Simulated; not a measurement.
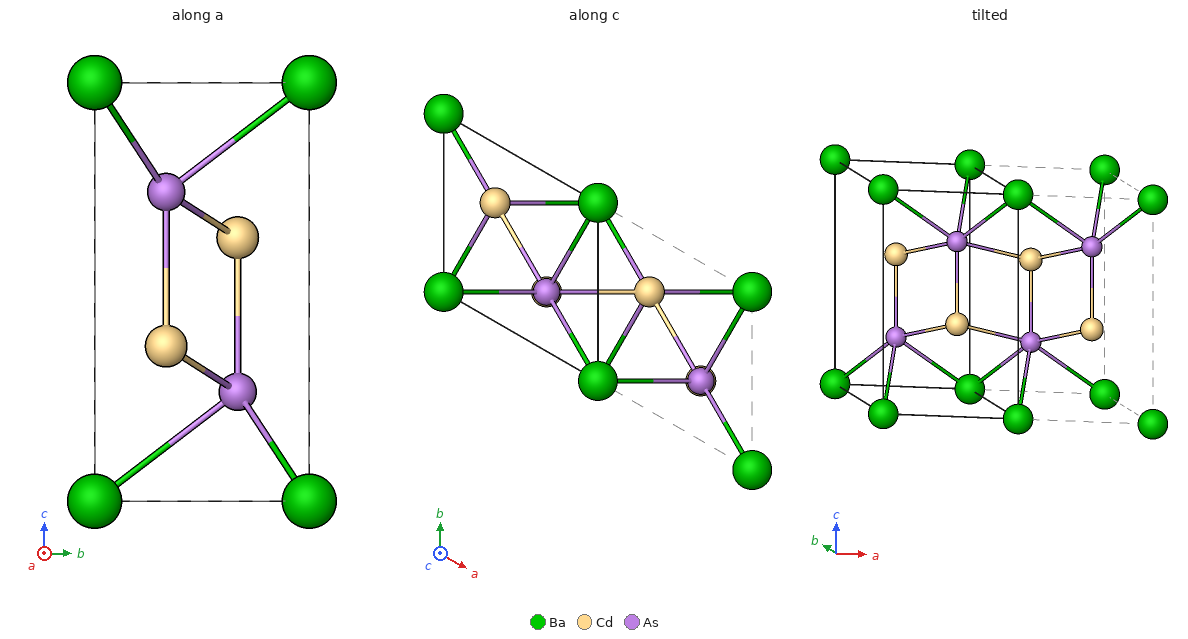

Crystal structure, ball-and-stick style, seen along the a axis, along the c axis and slightly off an axis. A 2×1×1 array of cells is drawn; the conventional unit cell has the solid edges. Cell: a = 4.498 Å, b = 4.498 Å, c = 7.597 Å, α = 90.00°, β = 90.00°, γ = 120.00°.

What structure is drawn here?

Chemical formula BaCd2As2. Its lattice is primitive hexagonal, its space group P-3m1 (No. 164). Among the common structure types it is CaAl₂Si₂ type. The cell holds 5 atoms (1 Ba, 2 Cd, 2 As), Z = 1. The neighbours of Ba are six As in an octahedral arrangement at about 3.3 Å. The Cd atoms are each bonded to four As in a tetrahedral arrangement at about 2.7 to 2.8 Å. Each As atom has four Cd and three Ba (about 2.7 to 2.8 Å to Cd, 3.3 Å to Ba) around it. With all bonds counted the structure is a three-dimensional framework. Leaving out the bonds to Ba, what remains is CdAs layers parallel to (001).

Its origin is a structure listed in the Materials Project. Earlier steps of the study, as a rule a relaxation of our own, may have changed the cell and positions, so they can lie some per cent off the listed ones. It was run through an electronic-structure code as a DFT input.

The PBEsol phonon run behind this took 5.5 min (wall time) on 4 threads of Arm Neoverse V1, with a peak memory of 4.6 GiB. The command was `dft run input.yaml --threads 4 --pin off --max-ram 5529MiB --backend cpu --events-out ev --progress --plain --runs-dir out`. The host was shared, so the time is rough. The program was a development build.
